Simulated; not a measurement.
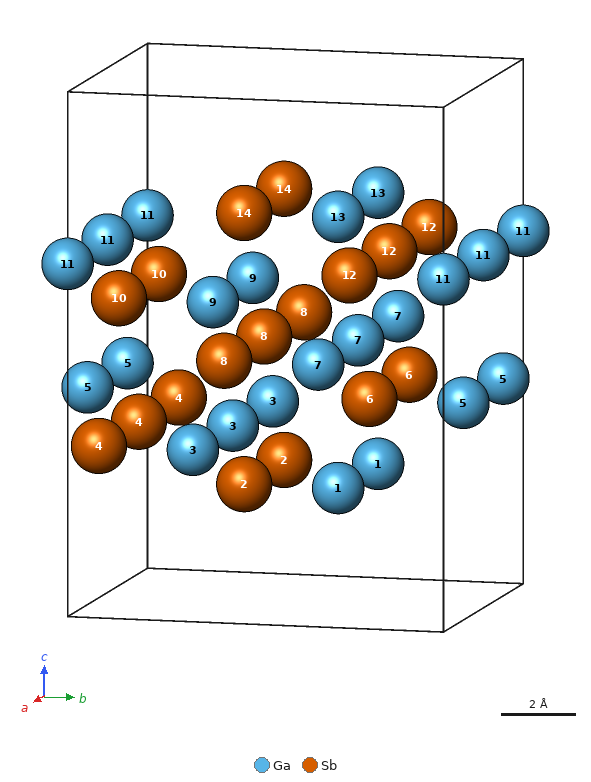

Fig. 1: The structure (spheres-only view of the 2 × 1 repeat of the cell, with the vacuum cut short, seen slightly off an axis; atoms are numbered from 1 in the order of the input). An atom can appear more than once, as a periodic image.

# Run report: GaSb, single-point calculation (part 1 of 2)

System: GaSb (slab, 14 atoms in the cell).
Method: DFT PBEsol, scalar-relativistic, plane waves, PAW, no spin polarisation.

The structure derives from an entry of the Crystallography Open Database. It belongs to a series of runs on one base structure; here: repeats removed: 2. Figures and captions count atoms from 1; the log counts them from 0 in places.

### Log
```
Engine: dft, x86_64-unknown-linux-gnu
Pseudopotentials: kind: paw
Pseudopotential: Ga, paw, valence charge 13, recommended cutoff 420 eV (normal), Ga.paw
Pseudopotential: Sb, paw, valence charge 15, recommended cutoff 420 eV (normal), Sb.paw
Functional definition: PBEsol
  exchange = pbesol_x
  correlation = pbesol_c
Crystal: 14 atoms, lattice volume = 1028.465 Å³
Basis set: ecut = 420 eV, 20063 PW (Γ), exchange–correlation on 60×144×320 points (8 copies of the dense FFT grid, shifted against one another)
Bands: 118, of which v1, the nominal top of the filled ones, is band 98 counted from 1 (97 counted from 0)
Symmetry: 2 space group operations
Space group: Pm (ITA 6), of the structure as read, at distance tolerance 1.0e-4 Å
k-points: 15 of 32 (time reversal used)
Non-local potential: Ga, projectors of the file, l = 0: 2, l = 1: 2, l = 2: 3, l = 3: 1
Non-local potential: Sb, projectors of the file, l = 0: 2, l = 1: 2, l = 2: 2, l = 3: 2
PAW form: soft (Blöchl's): semilocal exchange-correlation on the pseudo side does not see the compensation charge
PAW frozen core: Ga, regenerated for the run's functional, and the local potential with it (the file was generated under x = pbe(κ = 0.804, μ = 0.2195149727645171), c = pbe(β = 0.06672455060314922))
PAW frozen core: Sb, regenerated for the run's functional, and the local potential with it (the file was generated under x = pbe(κ = 0.804, μ = 0.2195149727645171), c = pbe(β = 0.06672455060314922))
PAW one-centre angular grid: Ga, 590 points (default); XC on 64 Gauss nodes
PAW one-centre angular grid: Sb, 590 points (default); XC on 64 Gauss nodes
Initial density: superposition of atomic densities (neutral atoms: chi_scale 0, normalization atom), corrected by the library's trained network
Initial wavefunctions: pseudopotential atomic-orbital guess
Functional: x = pbesol(κ = 0.804, μ = 0.12345679012345678), c = pbesol(β = 0.046)
SCF iter   1: F=—  HF=-71054.850133 eV  |F-HF|=—  |Δ(HF+E_count)|=         —  Δρ=2.12e-3  dr2=1.67e-1  ethr=1.77e-3  p=0.101 e·Å  D=1.79e-2 V/Å  ΔV_dip=-0.40 eV  dr2_dipole=3.70e-2  V_vac-E_F(+/−)=4.59/4.99 eV  ⟨swp⟩=7.1  Hψ=6949  notcnv=0  defer=31
efield: sawtooth ramp at fractional position 0.9800 (placed from the atoms, in the widest stretch of the axis that holds none; the zero of the levels goes with the place), width 0.0400; the density the first Hamiltonian is built on has a dipole p = 0.101 e·Å; the dipole correction subtracts the counter field D = 1.79e-2 V/Å, which shifts the + side's vacuum level by -0.40 eV against the − side's; the planar-averaged density in the ramp window peaks in size at 6.3e-6 e/Å³
preconditioner: auto → LDOS  [metal: Δε(μ)=0.018 eV  Ē_g=13.138 eV  σ=0.100 eV  W_gap=0.10  n_scr=170 (ndim 8)  ℏωp=13.0 eV  f_vac=0.560  D(μ)=9.23/eV (n_scr^D=32)  β→1.0]
SCF iter   2: F=—  HF=-71054.827904 eV  |F-HF|=—  |Δ(HF+E_count)|=   2.22e-2  Δρ=1.03e-3  dr2=3.64e-2  ethr=8.52e-5  p=0.127 e·Å  D=2.24e-2 V/Å  ΔV_dip=-0.50 eV  dr2_dipole=1.20e-2  V_vac-E_F(+/−)=4.46/4.96 eV  ⟨swp⟩=2.0  Hψ=3230  notcnv=0  defer=167
SCF iter   3: F=—  HF=-71054.824780 eV  |F-HF|=—  |Δ(HF+E_count)|=   3.12e-3  Δρ=3.95e-4  dr2=4.87e-3  ethr=1.86e-5  p=0.118 e·Å  D=2.08e-2 V/Å  ΔV_dip=-0.47 eV  dr2_dipole=1.34e-4  V_vac-E_F(+/−)=4.47/4.94 eV  ⟨swp⟩=2.0  Hψ=2715  notcnv=0  defer=167
SCF iter   4: F=—  HF=-71054.824653 eV  |F-HF|=—  |Δ(HF+E_count)|=   1.28e-4  Δρ=2.41e-4  dr2=1.06e-3  ethr=2.48e-6  p=0.118 e·Å  D=2.07e-2 V/Å  ΔV_dip=-0.47 eV  dr2_dipole=2.22e-6  V_vac-E_F(+/−)=4.46/4.93 eV  ⟨swp⟩=2.0  Hψ=3000  notcnv=0  defer=167
SCF iter   5: F=—  HF=-71054.824390 eV  |F-HF|=—  |Δ(HF+E_count)|=   2.63e-4  Δρ=8.26e-5  dr2=3.38e-4  ethr=5.41e-7  p=0.117 e·Å  D=2.06e-2 V/Å  ΔV_dip=-0.46 eV  dr2_dipole=1.44e-5  V_vac-E_F(+/−)=4.46/4.92 eV  ⟨swp⟩=2.0  Hψ=3000  notcnv=0  defer=167
SCF iter   6: F=—  HF=-71054.824379 eV  |F-HF|=—  |Δ(HF+E_count)|=   1.12e-5  Δρ=5.27e-5  dr2=1.29e-4  ethr=1.73e-7  p=0.116 e·Å  D=2.04e-2 V/Å  ΔV_dip=-0.46 eV  dr2_dipole=5.30e-6  V_vac-E_F(+/−)=4.46/4.92 eV  ⟨swp⟩=2.0  Hψ=2504  notcnv=0  defer=167
SCF iter   7: F=—  HF=-71054.824380 eV  |F-HF|=—  |Δ(HF+E_count)|=   9.76e-7  Δρ=3.43e-5  dr2=3.94e-5  ethr=6.57e-8  p=0.115 e·Å  D=2.02e-2 V/Å  ΔV_dip=-0.45 eV  dr2_dipole=4.51e-11  V_vac-E_F(+/−)=4.46/4.91 eV  ⟨swp⟩=2.2  Hψ=2452  notcnv=0  defer=167
SCF iter   8: F=—  HF=-71054.824341 eV  |F-HF|=—  |Δ(HF+E_count)|=   3.86e-5  Δρ=1.77e-5  dr2=9.01e-6  ethr=2.01e-8  p=0.114 e·Å  D=2.01e-2 V/Å  ΔV_dip=-0.45 eV  dr2_dipole=7.18e-8  V_vac-E_F(+/−)=4.46/4.91 eV  ⟨swp⟩=2.0  Hψ=2668  notcnv=0  defer=144
SCF iter   9: F=—  HF=-71054.824341 eV  |F-HF|=—  |Δ(HF+E_count)|=   9.38e-8  Δρ=8.73e-6  dr2=1.59e-6  ethr=4.60e-9  p=0.114 e·Å  D=2.01e-2 V/Å  ΔV_dip=-0.45 eV  dr2_dipole=2.05e-9  V_vac-E_F(+/−)=4.46/4.91 eV  ⟨swp⟩=2.0  Hψ=2551  notcnv=0  defer=144
SCF iter  10: F=—  HF=-71054.824341 eV  |F-HF|=—  |Δ(HF+E_count)|=   1.67e-7  Δρ=3.97e-6  dr2=3.77e-7  ethr=8.10e-10  p=0.114 e·Å  D=2.01e-2 V/Å  ΔV_dip=-0.45 eV  dr2_dipole=7.83e-9  V_vac-E_F(+/−)=4.46/4.91 eV  ⟨swp⟩=2.0  Hψ=2552  notcnv=0  defer=144
SCF iter  11: F=-71054.824341 eV  HF=-71054.824341 eV  |F-HF|=1.51e-8  |Δ(HF+E_count)|=   1.21e-7  Δρ=2.15e-6  dr2=8.61e-8  ethr=5.10e-11  p=0.114 e·Å  D=2.01e-2 V/Å  ΔV_dip=-0.45 eV  dr2_dipole=9.93e-12  V_vac-E_F(+/−)=4.46/4.91 eV  ⟨swp⟩=21.2  Hψ=15035  notcnv=0
SCF 1 converged in 11 iterations: F = -71054.824341 eV  dr2 = 8.61e-8
  greatest PAW one-centre occupation: 0.996 electrons in one spin orbital (limit 2), on the Sb atom at site 13 (counted from 0), in its partial waves of l = 2
```

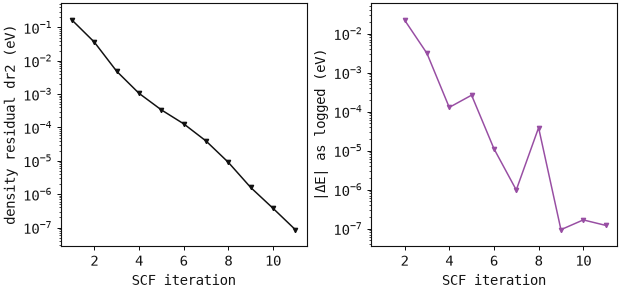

Fig. 2: Convergence of the self-consistent field: density residual dr2 and size of the energy change against the SCF iteration. The residual falls at every step.

```
WARN: The output density's exchange-correlation potential varies sharply where the density is thin. Do not read a vacuum level from v_tot or v_xc, or from such a field of the output density. On a cell that repeats whose density bears no net charge and no dipole along the vacuum's axis use v_es (v_loc + v_h of the components); under efield.dipole_correction with no amplitude use v_es + v_field, which holds any external_charges[].barrier, or the levels of the report's work_function block, which leave it out; under a non-zero efield.amplitude the vacuum is tilted and has no level; on a cell that repeats and bears such a dipole with no correction it is tilted too, and efield.dipole_correction with no amplitude gives each side of its ramp a level where efield: is served; in a cell that repeats whose density bears a net charge (total_charge, or a fill off its count) it is curved and has none; of a slab under crystal.periodic whose density bears no net charge use v_es, which has a level on each side, short of where the two are joined; of another it falls or rises all the way out and has none; of a slab beside external_charges read slab_vacuum_level instead, which it has where they leave it neutral. The grid or the basis barely resolves most such structure, and the values can differ between equally converged runs; as a rule a tighter scf.convergence.dr2_threshold does not remove it. Where the density itself ripples (under the LDA too) a higher basis.ecutwfc lessens it. The files hold the spikes' plane waves up to the density's cutoff. Files: v_tot_of_output_density and the like, and their columns of v_z.tsv (output.write_potential); v_xc_of_output_density and the like, and their columns of v_comp_z.tsv (output.write_potential_components). Measured: with its Gaussian average of σ = 0.25 Å subtracted twice, the exchange-correlation potential is over 0.1 eV at 29 of the grid points where the equally averaged density (valence and model cores) is under 1e-3 e/Å³, and 0.202 eV at the most among them, at an averaged density of 1.6e-8 e/Å³. The input density's (outcome.potential() and, of a run that writes arrays, v_tot and v_xc) is over 0.1 eV, so measured, at 6 points of its own thin density, 0.131 eV at the most. See output.write_potential in the manual, Limitations
SCF converged after 11 iterations
Free energy (F): -71054.824341 eV
Harris-Foulkes:  -71054.824341 eV  (|F-HF|=1.51e-8)
Internal energy: -71054.775692 eV  (E = F + TS)
E sigma→0 (E₀):  -71054.800016 eV
Entropy (-TS):   -0.048650 eV (-3.475 meV/atom)
Fermi energy:    0.021120 eV
Dipole field:    D = 0.020073 V/Å  (p = 0.114089 e·Å, saw-weighted, corrected)
Work function:   Φ+ = 4.4572 eV   Φ− = 4.9086 eV
Levels:          The Fermi level and band energies are counted from a zero that moves with the ramp; work functions are not
--- Per-component energies (eV) ---
  E_band       = -3273.372490
  E_kinetic    = 2255.575151
  E_local      = -135416.655020  (includes V_loc(G=0)·N_el)
  E_nonlocal   = 5521.043498
  E_hartree    = 65879.722240
  E_xc         = -1435.565207
  E_vxc        = -1073.516826  (∫ρ·V_xc dr)
  E_paw        = -45132.940020  (= ΣΔE_a)
  E_vpaw       = -6319.286686  (= ΣTr[D̂ρ^β])
  E_aug_tail   = -0.000779  (compensation charges beyond the density's cutoff)
  E_efield     = 0.001145  (sawtooth field / dipole correction)
  E_vefield    = 0.002290  (∫n·V_field dr)
  E_ewald      = 37265.679456
  E_core_change = 8.363844  (= ΣΔE_core)
  E_smearing   = -0.048650  (= −TS)
  E_closure    = -0.000000  (closes the sum)
  Σ components = -71054.824341   (vs F -71054.824341, Δ=0.00e0)
--- Forces (eV/Å), atoms counted from 1 ---
  atom   1  Ga     0.00000000    -0.16760744    -0.22629004
  atom   2  Sb     0.00000000    -0.33414210    -0.13301624
  atom   3  Ga     0.00000000     0.28021480    -0.07374542
  atom   4  Sb     0.00000000    -0.25637642    -0.06237321
  atom   5  Ga     0.00000000     0.24410405    -0.37209044
  atom   6  Sb     0.00000000     0.18034920     0.35896360
  atom   7  Ga     0.00000000    -0.30401934    -0.21438327
  atom   8  Sb     0.00000000    -0.03712162     0.08547907
  atom   9  Ga     0.00000000     0.46931339     0.07942481
  atom  10  Sb     0.00000000     0.26853133     0.73049998
  atom  11  Ga     0.00000000    -0.02633148    -0.57305006
  atom  12  Sb     0.00000000     0.42894986     0.68272938
  atom  13  Ga     0.00000000    -0.77208780    -0.65961128
  atom  14  Sb     0.00000000     0.02623075     0.37742293
  max |Σ_I F_I| component: 4.02e-5 eV/Å
--- Stress (GPa, compression-positive) ---
       -0.459765       0.000000       0.000000
        0.000000      -0.259770       0.065780
        0.000000       0.065780       0.300429
  P = ⅓ Tr σ = -0.1397 GPa (-1.397 kbar)
--- Band table (eV; the first three rows and the last of 15) ---
  k-point 0: bands = ["-28.8273", "-28.8042", "-28.8020", "-28.7823", "-28.7770", "-28.7028", "-28.6876", "-28.6729", "-28.6618", "-28.6601", "-28.6562", "-28.6475", "-28.6357", "-28.6176", "-28.6021", "-28.5180", "-28.5117", "-28.4951", "-28.4845", "-28.4839", "-28.3145", "-28.3009", "-28.2170", "-28.1973", "-28.1706", "-28.1637", "-28.1593", "-28.1330", "-28.1155", "-28.1155", "-28.0101", "-28.0077", "-27.9605", "-27.9191", "-27.9184", "-15.0820", "-15.0633", "-15.0489", "-15.0100", "-14.9818", "-14.9800", "-14.9694", "-14.9633", "-14.9365", "-14.9292", "-14.9256", "-14.9161", "-14.8925", "-14.8497", "-14.8454", "-14.8232", "-14.8079", "-14.7807", "-14.7547", "-14.7129", "-14.6975", "-14.6646", "-14.6610", "-14.6572", "-14.6472", "-14.6336", "-14.6155", "-14.6077", "-14.5993", "-14.5934", "-14.5206", "-14.5052", "-14.4838", "-14.4590", "-14.4455", "-11.0345", "-10.2082", "-10.0871", "-9.8752", "-9.4497", "-9.0006", "-8.6352", "-6.1267", "-5.6218", "-5.3989", "-5.0510", "-4.9822", "-4.0325", "-2.5823", "-2.4305", "-2.2413", "-2.0857", "-1.7574", "-1.3214", "-1.2623", "-1.2356", "-1.1373", "-0.9648", "-0.8644", "-0.7044", "-0.1878", "-0.0455", "0.0685", "0.5814", "1.0975", "1.1511", "1.4597", "1.7151", "1.8097", "2.0028", "2.1076", "2.1613", "2.4559", "2.9695", "3.1585", "3.4381", "3.9216", "4.0379", "4.2037", "4.2346", "4.2838", "4.5456", "4.6131"]
```

Time and hardware: the PBEsol single point behind this (14 atoms in its input) needed 50 s of wall time on 2 threads of AMD EPYC 9R45 (Zen 5), with a peak memory of 2.4 GiB. Launch command: `dft run input.yaml --threads 2 --pin off --max-ram 5120MiB --backend cpu --events-out ev --progress --plain --runs-dir out`. The host was shared, so the time is rough. The program was a development build.
